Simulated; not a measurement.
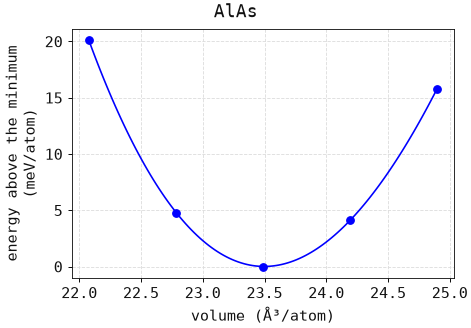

The plot gives the computed energy above the minimum against volume for AlAs, space group F-43m (No. 216).

Structure:
```
CELL_PARAMETERS angstrom
0.00000 2.86381 2.86381
2.86381 0.00000 2.86381
2.86381 2.86381 0.00000
ATOMIC_POSITIONS crystal
Al 0.00000 0.00000 0.00000
As 0.25000 0.25000 0.25000
```

Calculation: third-order Birch-Murnaghan fit to density functional energies at scaled volumes of the given relaxed cell, shape and atoms relaxed at each volume (as far as symmetry leaves them free); energies count from the fitted minimum; plane waves with PAW datasets, Γ-centred k mesh. Level: PBE, no spin polarisation.

wave cutoff 420 eV; k mesh 8×8×8; occupations Gaussian; smearing width 0.02 eV.

From this curve and the settings, what does the calculation give for the pressure and gap on the k mesh at the same points?

The pressure falls from 4.79 GPa at volume 22.078 Å³/atom to −3.43 GPa at 24.896 Å³/atom, and changes sign near 23.50 Å³/atom. The gap on the k mesh stays open and runs from 1.398 eV at volume 22.078 Å³/atom to 1.336 eV at 24.896 Å³/atom, with its largest value, 1.549 eV, at 24.192 Å³/atom.

| volume (Å³/atom) | pressure (GPa) | gap on the k mesh (eV) |
| --- | --- | --- |
| 22.078 | 4.79 | 1.398 |
| 22.783 | 2.22 | 1.453 |
| 23.487 | 0.03 | 1.503 |
| 24.192 | −1.84 | 1.549 |
| 24.896 | −3.43 | 1.336 |

Wall-clock times with 2 atoms in the input, where recorded: PBE single point (4 runs), 1.8 to 1.9 s each; PBE cell relaxation, 9 s. They ran on one thread of Arm Neoverse V1. Launch command: `dft run input.yaml --threads 1 --pin off --max-ram 2560MiB --backend cpu --events-out ev --progress --plain --runs-dir out`. This isn't a like-for-like benchmark. The hosts were shared, and the program was a development build.
